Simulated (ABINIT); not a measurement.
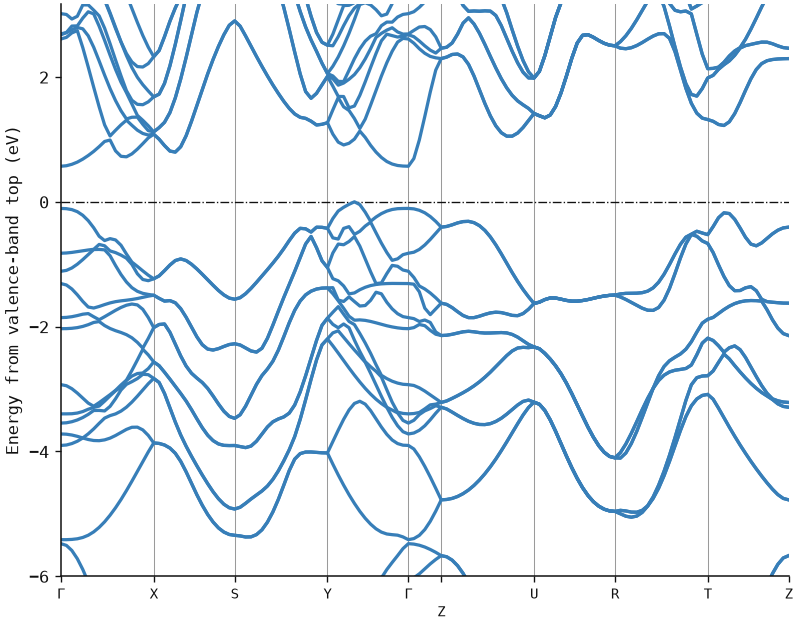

Band structure. Energies are counted from the top of the valence band. The path runs straight from each named point to the next.

Which Bravais lattice do the labels of the path belong to?

A primitive orthorhombic lattice: the path Γ–X–S–Y–Γ–Z–U–R–T–Z runs through the special points of its Brillouin zone.

System: GeSe, space group Pnma, 8 atoms in the cell.

```
Se Ge
1.0
    10.79000    0.00000    0.00000
     0.00000    3.82000    0.00000
     0.00000    0.00000    4.38000
Se Ge
4 4
Cartesian
  1.5969 0.9550 2.2031
  6.9919 0.9550 4.3669
  3.7981 2.8650 0.0131
  9.1931 2.8650 2.1769
  9.4844 0.9550 0.4643
  4.0894 0.9550 1.7257
  6.7006 2.8650 2.6543
  1.3056 2.8650 3.9157
```

Method: LDA, JTH PAW LDA v2.0, no spin polarisation, no spin-orbit coupling, 3×6×5 k mesh, 599 eV cutoff, Fermi-Dirac smearing of 0.05 eV (ABINIT 10.8.3 (patched build)).

Read off the fundamental gap and say whether it is direct.

A semiconductor. The gap along this path is 0.57 eV and indirect, from the valence-band top between Y and Γ to the conduction-band bottom at Γ; the smallest direct gap is 0.68 eV, at Γ.

How much do the top valence band and the lowest conduction band disperse along the path?

The top valence band spans 1.6 eV and the lowest conduction band 2.3 eV.

Spin-orbit coupling is left out, which matters for Se and Ge. LDA, GGA and most meta-GGA functionals understate gaps. In reduced coordinates of the cell that was run, X is (0, 0.5, 0), S is (0, 0.5, 0.5), Y is (0, 0, 0.5), Z is (0.5, 0, 0), U is (0.5, 0.5, 0), R is (0.5, 0.5, 0.5) and T is (0.5, 0, 0.5).

The LDA band structure behind this (8 atoms in its input) needed 25 min of wall time on one thread of Arm Neoverse V2. Launch command: `abinit run.abi > log 2>&1`. The host was shared with other jobs.
